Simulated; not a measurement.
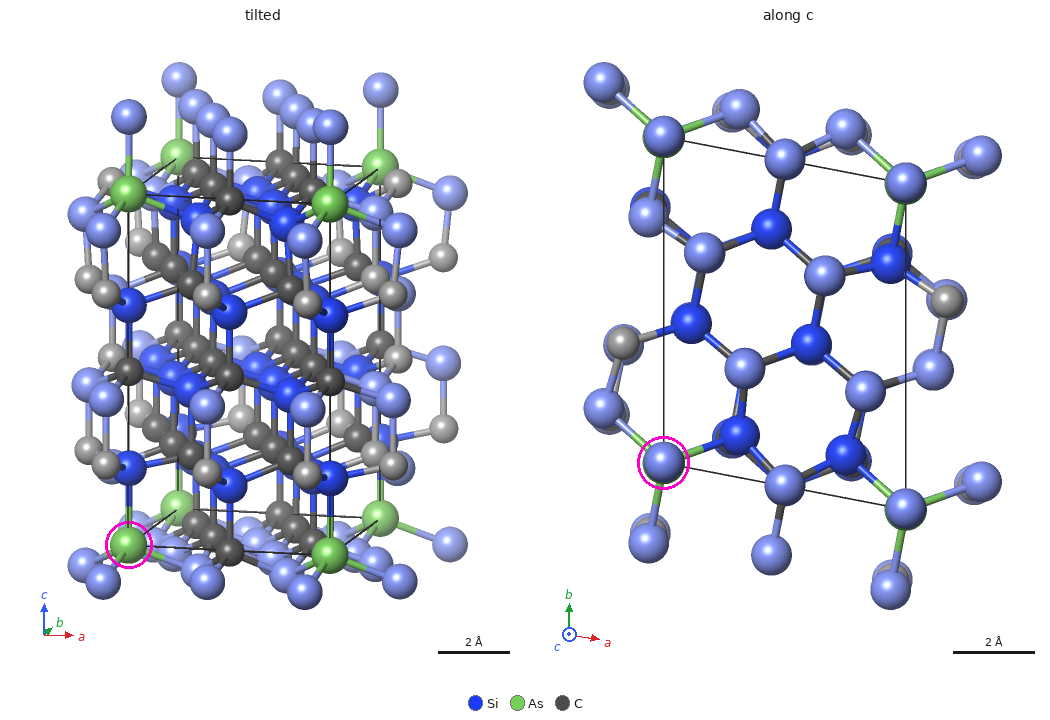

The image is a ball-and-stick drawing of a crystal, viewed slightly off an axis and along the c axis. One cell (the run's own, in a reduced setting) is framed, with atoms on its boundary repeated. Atoms outside the box are added where they are bonded to one inside, in fainter colours.

Cell parameters: a = 6.15 Å, b = 8.14 Å, c = 10.10 Å, α = 90.00°, β = 90.00°, γ = 100.89°.

The composition is Si₂₄AsC₂₃.

Q: What does the coordination shell of C look like?

A: Four Si in a distorted tetrahedral arrangement at about 1.8 to 1.9 Å.

Q: Give the element and the coordination of the marked atom.

A: It is the only arsenic atom in the cell, bonded to four Si in a tetrahedral arrangement at about 2.2 Å.

Q: What extended units do the bonds make?

A: The bonds build a three-dimensional framework.

The initial geometry was a structure as deposited in the Crystallography Open Database, repeated into a supercell with a point defect put in. The atoms were relaxed in a fixed cell with the program, DFT, PBE, plane-wave PAW, scalar-relativistic.

At this level of theory the cell isn't at rest (compressed, at 12 GPa), so its distances can differ from those at equilibrium, the more so the softer the solid.

Time and hardware: the run behind this (48 atoms in its input) needed 9.2 min of wall time on one thread of Arm Neoverse V1, with a peak memory of 1.5 GiB. Launch command: `dft run input.yaml --threads 1 --pin off --max-ram 3072MiB --backend cpu --events-out ev --progress --plain --runs-dir out`. The host was shared, and the program was a development build.
